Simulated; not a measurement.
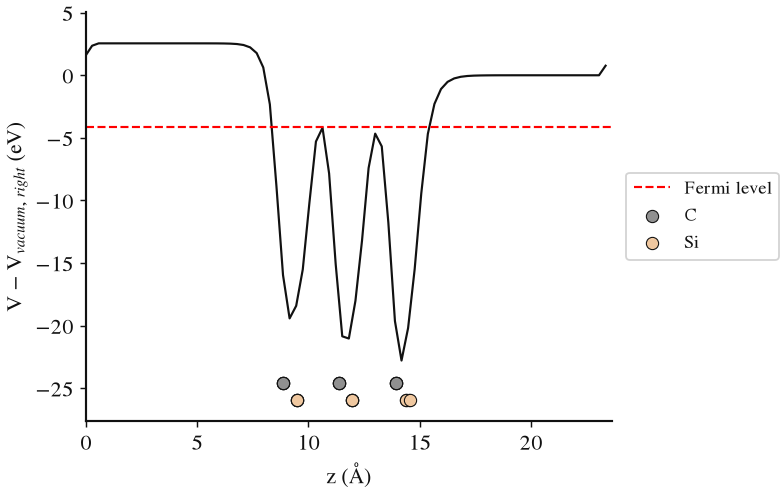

Plane-averaged electrostatic potential energy of an electron across the slab; circles at the bottom mark the heights of the atoms.

The material is a (111) slab cut from SiC (F-43m), ended by Si above and C below, 24 atoms in the cell, the slab at its places in the relaxed adsorbed structure; a = 6.15 Å, b = 6.15 Å, c = 23.65 Å, α = 90.00°, β = 90.00°, γ = 120.00°.

Computed with an electronic-structure code: DFT PBE+D3(BJ), scalar-relativistic, plane waves, PAW, no spin polarisation, 3×3×1 k mesh.

What is the work function?

The work function is 4.16 eV at the right face and 6.71 eV at the left.

How thick are slab and vacuum?

The outermost atoms are 5.7 Å apart, which leaves 18.0 Å of vacuum in a cell 23.6 Å high.

Do the two faces differ, and what does that say about the slab's dipole?

The vacuum level is 2.55 eV higher at the left than at the right, so the slab carries a dipole along its normal; the ramp in the vacuum, at or near the edge of the plot, is the dipole correction that keeps each side flat.

The atoms aren't at rest in this cell (largest force 3.3 eV/Å), so the relaxed material can differ.

Time and hardware: the PBE+D3(BJ) single point behind this (24 atoms in its input) took 12 s on 2 threads of Intel Xeon 6975P-C (Granite Rapids), with a peak memory of 1.1 GiB. The command was `dft run input.yaml --threads 2 --pin off --max-ram 6144MiB --backend cpu --events-out ev --progress --plain --runs-dir out`. The host was shared, and the program was a development build.
